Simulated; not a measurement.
BP

Input

```
crystal:
  lattice:
    - [0.0, 2.6193691626, 1.7025899557]
    - [2.6193691626, 0.0, 1.7025899557]
    - [2.6193691626, 2.6193691626, 0.0]
  atoms:
    - { symbol: B, position: [0.0, 0.0, 0.0] }
    - { symbol: P, position: [0.75, 0.75, 0.75] }
basis:
  ecutwfc: 500
kpoints:
  mp_grid: { grid: [12, 12, 12] }
hamiltonian:
  xc: r2scan
scf:
  occupations: { method: gaussian, width: 0.05 }
output:
  forces: true
  stress: true
  eigenvalues: true
  write_density: true
  write_potential: true
  elf: true
  volumetric_format: npy
```

Launched as:

```sh
dft run input.yaml --threads 1 --pin off --max-ram 2560MiB --backend cpu --events-out ev --progress --plain --runs-dir out
```

Below, planes, directions and counts refer to the conventional cell (a = 3.70 Å, b = 3.70 Å, c = 3.41 Å, α = 90.00°, β = 90.00°, γ = 90.00°).

Space group I-4m2; computed pressure about −7 GPa in this cell.

All numbers below come from DFT r2SCAN, scalar-relativistic, plane waves, PAW.

Question: Predict the valence pseudo-density and electron localisation function between the atoms.

Answer: B–P (2.04 Å): ρ is about 0.8 e/Å³ halfway; the ELF peaks at about 0.95 between the atoms.

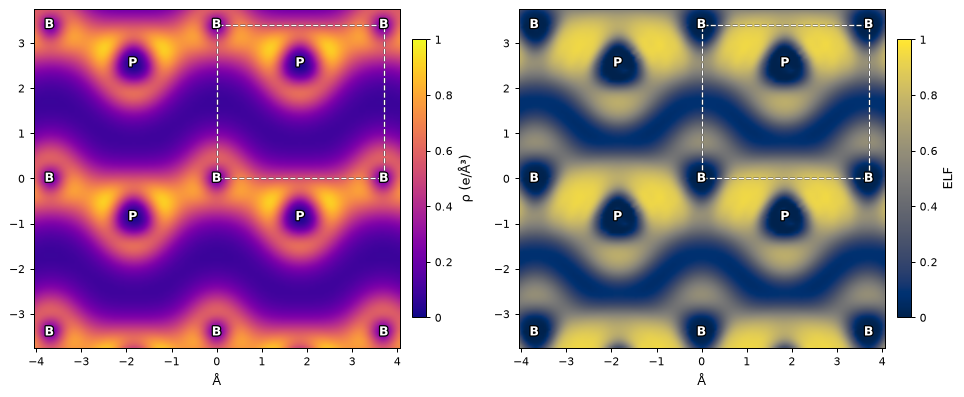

Computed valence pseudo-density and electron localisation function on the (100) plane of the conventional cell, in this order. 

Timing: the r2SCAN single point behind this (2 atoms in its input) took 15 s on one thread of AMD EPYC 7R43 (Zen 3), with a peak memory of 0.47 GiB. The host was shared, so the time is rough. The program was a development build.
